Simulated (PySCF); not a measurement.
Run report: As, single-point calculation

System: As (1 atom in the cell).
Method: Kohn-Sham DFT of a periodic cell in Gaussian orbitals, PBEsol, DZVP-MOLOPT-SR/GTH-PBE, no spin polarisation (PySCF 2.14.0).

The structure derives from a Materials Project entry. It belongs to a series of runs on one base structure; here: volume scaled by 1.0.

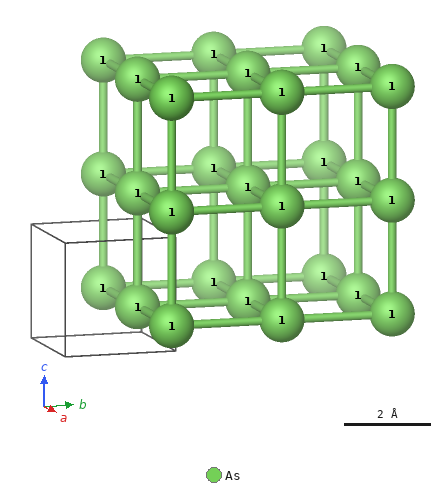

The input geometry (ball-and-stick view of the cell of the calculation, repeated 3 × 3 × 3, seen slightly off an axis; atoms are numbered from 1 in the order of the input).

### Input file
```python
import json
import numpy as np
from pyscf.pbc import gto, scf, dft, df

cell = gto.Cell()
cell.a = '''
  2.7036817444    0.0000000000    0.0000000000
  0.0000000000    2.7036817444    0.0000000000
  0.0000000000    0.0000000000    2.7036817444'''
cell.atom = '''
As   1.3518408722    1.3518408722    1.3518408722'''
cell.unit = 'A'
cell.basis = 'DZVP-MOLOPT-SR-GTH-q5'
cell.pseudo = 'GTH-PBE-q5'
cell.ke_cutoff = 50  # hartree
cell.exp_to_discard = 0.02
cell.precision = 1e-08
cell.space_group_symmetry = True
cell.symmorphic = False
cell.max_memory = 2940  # MB
cell.verbose = 4
cell.build()

res = {}
kpts = cell.make_kpts([10, 10, 10], space_group_symmetry=True, time_reversal_symmetry=True)
cell.space_group_symmetry = False  # the mesh holds the operations; no search on the supercells of the integral code
mf = dft.KRKS(cell, kpts, xc='pbesol')
mf = mf.multigrid_numint()
mf = mf.smearing(sigma=0.00183747, method='fermi')  # hartree
mf.conv_tol = 1e-07
mf.max_cycle = 60

mf.kernel()
res.update(converged=bool(mf.converged), e_tot=mf.e_tot, nelec=cell.nelectron, nao=cell.nao, mesh=list(map(int, cell.mesh)), a=cell.lattice_vectors().tolist(), coords=cell.atom_coords().tolist(),
           mo_energy=[np.real(x).tolist() for x in mf.mo_energy], mo_occ=[np.real(x).tolist() for x in mf.mo_occ])
res.update(e_free=mf.e_free, e_zero=mf.e_zero)
res.update(kpts=kpts.kpts_scaled_ibz.tolist(), weights=kpts.weights_ibz.tolist())
res['parts'] = {k: float(np.real(v)) for k, v in mf.scf_summary.items() if np.isscalar(v)}
json.dump(res, open('results.json', 'w'))
if not mf.converged:
    raise SystemExit('SCF not converged')

print('levels (eV)')
for i, kp in enumerate(res['kpts'][:40]):
    print('k %7.4f %7.4f %7.4f  ' % tuple(kp), ' '.join('%.3f' % (x * 27.211386) for x in res['mo_energy'][i][:8]))

mf = mf.to_khf()  # unfold to the whole mesh
kpts = mf.kpts
# Mulliken populations
dm, s = np.asarray(mf.make_rdm1()), np.asarray(mf.get_ovlp())
sites = cell.aoslice_by_atom()[:, 2:]
tot = np.einsum('kij,kji->i', dm, s).real / len(kpts)
res['mulliken'] = [cell.atom_charge(i) - tot[a0:a1].sum() for i, (a0, a1) in enumerate(sites)]
print('Mulliken charges', np.round(res['mulliken'], 5))
res['done'] = True
json.dump(res, open('results.json', 'w'))
```

Hardware: 2 threads of AMD EPYC (Zen 3), 189 GiB of memory available, shared host.

Launch command:
```bash
OMP_NUM_THREADS=2 python -u run.py > log
```

### Output
```
UserWarning: Electron number 5 and spin 0 are not consistent in cell

  warnings.warn('Electron number %d and spin %d are not consistent '
Discarded 0 diffused primitive functions, 0 contracted functions

PySCF version 2.14.0

[INPUT] verbose = 4
[INPUT] num. atoms = 1
[INPUT] num. electrons = 5
[INPUT] charge = 0
[INPUT] spin (= nelec alpha-beta = 2S) = 0
[INPUT] symmetry False subgroup None
[INPUT] Mole.unit = A
[INPUT] Symbol           X                Y                Z      unit          X                Y                Z       unit  Magmom
[INPUT]  1 As     1.351840872200   1.351840872200   1.351840872200 AA    2.554609012451   2.554609012451   2.554609012451 Bohr   0.0

nuclear repulsion = -6.94161382830904
number of shells = 3
number of NR pGTOs = 36
number of NR cGTOs = 13
basis = DZVP-MOLOPT-SR-GTH-q5
ecp = {}
lattice vectors  a1 [5.109218025, 0.000000000, 0.000000000]
                 a2 [0.000000000, 5.109218025, 0.000000000]
                 a3 [0.000000000, 0.000000000, 5.109218025]
dimension = 3
low_dim_ft_type = None
Cell volume = 133.372
exp_to_discard = 0.02
rcut = 24.62167193903601 (nimgs = [5 5 5])
precision = 1e-08
pseudo = GTH-PBE-q5
ke_cutoff = 50
    = [19 19 19] mesh (6859 PWs)
[Cell] Point group symbol:  m-3m
time reversal: False
k-points in IBZ                         weights
  0:  0.000000,  0.000000,  0.000000    1/1000
  1:  0.500000,  0.000000,  0.000000    3/1000
  2:  0.500000,  0.500000,  0.000000    3/1000
  3:  0.500000,  0.500000,  0.500000    1/1000
  4:  0.600000,  0.000000,  0.000000    6/1000
  5:  0.600000,  0.500000,  0.000000    12/1000
  6:  0.600000,  0.500000,  0.500000    6/1000
  7:  0.600000,  0.600000,  0.000000    12/1000
  8:  0.600000,  0.600000,  0.500000    12/1000
  9:  0.600000,  0.600000,  0.600000    8/1000
 10:  0.700000,  0.000000,  0.000000    6/1000
 11:  0.700000,  0.500000,  0.000000    12/1000
 12:  0.700000,  0.500000,  0.500000    6/1000
 13:  0.700000,  0.600000,  0.000000    24/1000
 14:  0.700000,  0.600000,  0.500000    24/1000
 15:  0.700000,  0.600000,  0.600000    24/1000
 16:  0.700000,  0.700000,  0.000000    12/1000
 17:  0.700000,  0.700000,  0.500000    12/1000
 18:  0.700000,  0.700000,  0.600000    24/1000
 19:  0.700000,  0.700000,  0.700000    8/1000
 20:  0.800000,  0.000000,  0.000000    6/1000
 21:  0.800000,  0.500000,  0.000000    12/1000
 22:  0.800000,  0.500000,  0.500000    6/1000
 23:  0.800000,  0.600000,  0.000000    24/1000
 24:  0.800000,  0.600000,  0.500000    24/1000
 25:  0.800000,  0.600000,  0.600000    24/1000
 26:  0.800000,  0.700000,  0.000000    24/1000
 27:  0.800000,  0.700000,  0.500000    24/1000
 28:  0.800000,  0.700000,  0.600000    48/1000
 29:  0.800000,  0.700000,  0.700000    24/1000
 30:  0.800000,  0.800000,  0.000000    12/1000
 31:  0.800000,  0.800000,  0.500000    12/1000
 32:  0.800000,  0.800000,  0.600000    24/1000
 33:  0.800000,  0.800000,  0.700000    24/1000
 34:  0.800000,  0.800000,  0.800000    8/1000
 35:  0.900000,  0.000000,  0.000000    6/1000
 36:  0.900000,  0.500000,  0.000000    12/1000
 37:  0.900000,  0.500000,  0.500000    6/1000
 38:  0.900000,  0.600000,  0.000000    24/1000
 39:  0.900000,  0.600000,  0.500000    24/1000
 40:  0.900000,  0.600000,  0.600000    24/1000
 41:  0.900000,  0.700000,  0.000000    24/1000
 42:  0.900000,  0.700000,  0.500000    24/1000
 43:  0.900000,  0.700000,  0.600000    48/1000
 44:  0.900000,  0.700000,  0.700000    24/1000
 45:  0.900000,  0.800000,  0.000000    24/1000
 46:  0.900000,  0.800000,  0.500000    24/1000
 47:  0.900000,  0.800000,  0.600000    48/1000
 48:  0.900000,  0.800000,  0.700000    48/1000
 49:  0.900000,  0.800000,  0.800000    24/1000
 50:  0.900000,  0.900000,  0.000000    12/1000
 51:  0.900000,  0.900000,  0.500000    12/1000
 52:  0.900000,  0.900000,  0.600000    24/1000
 53:  0.900000,  0.900000,  0.700000    24/1000
 54:  0.900000,  0.900000,  0.800000    24/1000
 55:  0.900000,  0.900000,  0.900000    8/1000

******** <class 'pyscf.pbc.scf.smearing.SmearingKsymAdaptedKRKS'> ********
method = SmearingKsymAdaptedKRKS
initial guess = minao
damping factor = 0
level_shift factor = 0
DIIS = <class 'pyscf.scf.diis.CDIIS'>
diis_start_cycle = 1
diis_space = 8
diis_damp = 0
SCF conv_tol = 1e-07
SCF conv_tol_grad = None
SCF max_cycles = 60
direct_scf = True
direct_scf_tol = 1e-13

******** PBC SCF flags ********
N kpts (BZ) = 1000
N kpts (IBZ) = 56
Exchange divergence treatment (exxdiv) = ewald
    madelung (= occupied orbital energy shift) = 0.05553291062647145
    Total energy shift due to Ewald probe charge = -1/2 * Nelec*madelung = -0.138832276566
DF object = <pyscf.pbc.df.fft.FFTDF object>
XC functionals = pbesol
small_rho_cutoff = 0
Uniform grid, mesh = [19 19 19]
Set gradient conv threshold to 0.000316228
nelec by numeric integration = 4.999999999999992
init E= -6.28669778484521
    sigma = 0.00183747  Optimized mu = 0.313789401126  entropy = 0.0571079126933
nelec by numeric integration = 5.000000000020655
    Total E(T) = -6.29612994777288  Free energy = -6.29623488184922  E0 = -6.29618241481105
cycle= 1 E= -6.29612994777288  delta_E= -0.00943  |g|= 0.128  |ddm|= 12.7
    sigma = 0.00183747  Optimized mu = 0.305134406679  entropy = 0.0502576149607
nelec by numeric integration = 5.000000000021542
    Total E(T) = -6.29641464641227  Free energy = -6.29650699327203  E0 = -6.29646081984215
cycle= 2 E= -6.29641464641227  delta_E= -0.000285  |g|= 0.0241  |ddm|= 1.08
    sigma = 0.00183747  Optimized mu = 0.306670370685  entropy = 0.0514206511302
nelec by numeric integration = 5.0000000000213785
    Total E(T) = -6.29642348675045  Free energy = -6.29651797065429  E0 = -6.29647072870237
cycle= 3 E= -6.29642348675045  delta_E= -8.84e-06  |g|= 9.44e-05  |ddm|= 0.18
    sigma = 0.00183747  Optimized mu = 0.306661324354  entropy = 0.0514191304523
nelec by numeric integration = 5.000000000021377
    Total E(T) = -6.29642348964112  Free energy = -6.29651797075076  E0 = -6.29647073019594
cycle= 4 E= -6.29642348964112  delta_E= -2.89e-09  |g|= 1.81e-06  |ddm|= 0.00067
    sigma = 0.00183747  Optimized mu = 0.306661190048  entropy = 0.0514189985157
nelec by numeric integration = 5.000000000021377
    Total E(T) = -6.29642348988361  Free energy = -6.29651797075082  E0 = -6.29647073031721
Extra cycle  E= -6.29642348988361  delta_E= -2.42e-10  |g|= 3.66e-07  |ddm|= 1.64e-05
converged SCF energy = -6.29642348988361
levels (eV)
k  0.0000  0.0000  0.0000   -6.631 12.606 12.606 12.606 17.126 17.126 34.431 34.431
k  0.5000  0.0000  0.0000   -3.468 1.351 14.961 14.961 19.711 23.716 23.716 24.195
k  0.5000  0.5000  0.0000   -0.163 4.092 4.092 11.459 17.077 25.134 26.266 26.266
k  0.5000  0.5000  0.5000   3.470 6.596 6.596 6.596 14.466 14.466 14.466 42.810
k  0.6000  0.0000  0.0000   -4.038 2.331 14.636 14.636 19.421 22.456 24.484 24.484
k  0.6000  0.5000  0.0000   -0.790 3.668 5.118 12.282 16.793 24.383 25.984 27.002
k  0.6000  0.5000  0.5000   2.684 6.230 6.230 7.766 14.121 15.236 15.236 40.296
k  0.6000  0.6000  0.0000   -1.393 4.512 4.848 13.131 16.503 23.818 26.725 26.731
k  0.6000  0.6000  0.5000   1.977 5.854 7.012 7.700 14.804 14.955 16.054 39.333
k  0.6000  0.6000  0.6000   1.319 6.647 6.647 7.542 15.642 15.695 15.695 39.082
k  0.7000  0.0000  0.0000   -5.050 4.565 13.931 13.931 18.711 20.667 26.517 26.517
k  0.7000  0.5000  0.0000   -1.852 2.818 7.362 14.391 16.166 23.108 25.287 29.015
k  0.7000  0.5000  0.5000   1.511 5.467 5.467 10.075 13.285 17.282 17.282 35.566
k  0.7000  0.6000  0.0000   -2.434 3.798 6.937 15.253 15.865 22.709 26.046 28.758
k  0.7000  0.6000  0.5000   0.856 5.070 6.485 9.715 14.032 16.926 18.129 35.088
k  0.7000  0.6000  0.6000   0.234 5.885 6.264 9.329 14.792 17.708 17.812 34.659
k  0.7000  0.7000  0.0000   -3.456 5.762 6.339 15.202 17.317 21.890 28.057 28.125
k  0.7000  0.7000  0.5000   -0.225 4.255 8.255 9.395 15.715 16.463 20.284 33.318
k  0.7000  0.7000  0.6000   -0.821 5.228 7.893 8.943 16.633 17.098 19.896 33.086
k  0.7000  0.7000  0.7000   -1.856 7.133 7.133 8.341 18.831 19.023 19.023 32.471
k  0.8000  0.0000  0.0000   -5.910 7.414 13.239 13.239 17.918 19.488 24.336 29.363
k  0.8000  0.5000  0.0000   -2.731 2.038 10.152 15.543 17.305 21.990 24.504 28.068
k  0.8000  0.5000  0.5000   0.590 4.742 4.742 12.364 12.807 20.188 20.188 30.905
k  0.8000  0.6000  0.0000   -3.305 3.017 9.738 15.229 18.071 21.714 25.269 27.266
k  0.8000  0.6000  0.5000   -0.045 4.330 5.767 12.435 13.142 19.844 20.997 30.425
k  0.8000  0.6000  0.6000   -0.653 5.161 5.521 12.035 13.913 20.592 20.731 29.995
k  0.8000  0.7000  0.0000   -4.320 5.234 8.905 14.543 19.386 21.647 26.482 27.304
k  0.8000  0.7000  0.5000   -1.112 3.494 7.974 11.691 15.166 19.118 23.116 29.318
k  0.8000  0.7000  0.6000   -1.698 4.471 7.568 11.267 15.927 19.860 22.771 29.009
k  0.8000  0.7000  0.7000   -2.724 6.410 6.995 10.444 17.971 21.859 21.908 28.204
k  0.8000  0.8000  0.0000   -5.181 7.802 8.392 13.865 19.239 23.034 25.203 27.092
k  0.8000  0.8000  0.5000   -1.993 2.721 10.288 11.418 17.442 19.021 25.901 27.397
k  0.8000  0.8000  0.6000   -2.571 3.699 9.930 10.941 18.326 19.519 25.488 27.227
k  0.8000  0.8000  0.7000   -3.589 5.901 9.173 10.035 20.430 21.328 24.564 26.632
k  0.8000  0.8000  0.8000   -4.451 8.451 8.451 9.478 22.482 24.115 24.115 25.922
k  0.9000  0.0000  0.0000   -6.455 10.543 12.770 12.770 17.336 18.587 21.259 32.523
k  0.9000  0.5000  0.0000   -3.283 1.527 13.125 15.113 20.649 20.860 23.925 24.916
k  0.9000  0.5000  0.5000   0.026 4.259 4.259 11.697 15.566 23.654 23.654 27.008
k  0.9000  0.6000  0.0000   -3.854 2.505 12.751 14.791 20.309 21.423 24.252 24.692
k  0.9000  0.6000  0.5000   -0.603 3.838 5.285 12.508 15.232 23.340 24.325 26.522
Mulliken charges [0.]
```

### Key numbers

| quantity | value |
| --- | --- |
| outcome | converged |
| space group (tolerance 0.01 Å) | Pm-3m (221) |
| electrons treated | 5 |
| free energy | −171.3370 eV |
| total energy | −171.3344 eV |
| Fermi energy | 8.345 eV |
| gap on the k-point mesh | none (metallic) |
| wall time | 40 s (CPU time 42 s) |
| peak memory | 0.4 GiB |
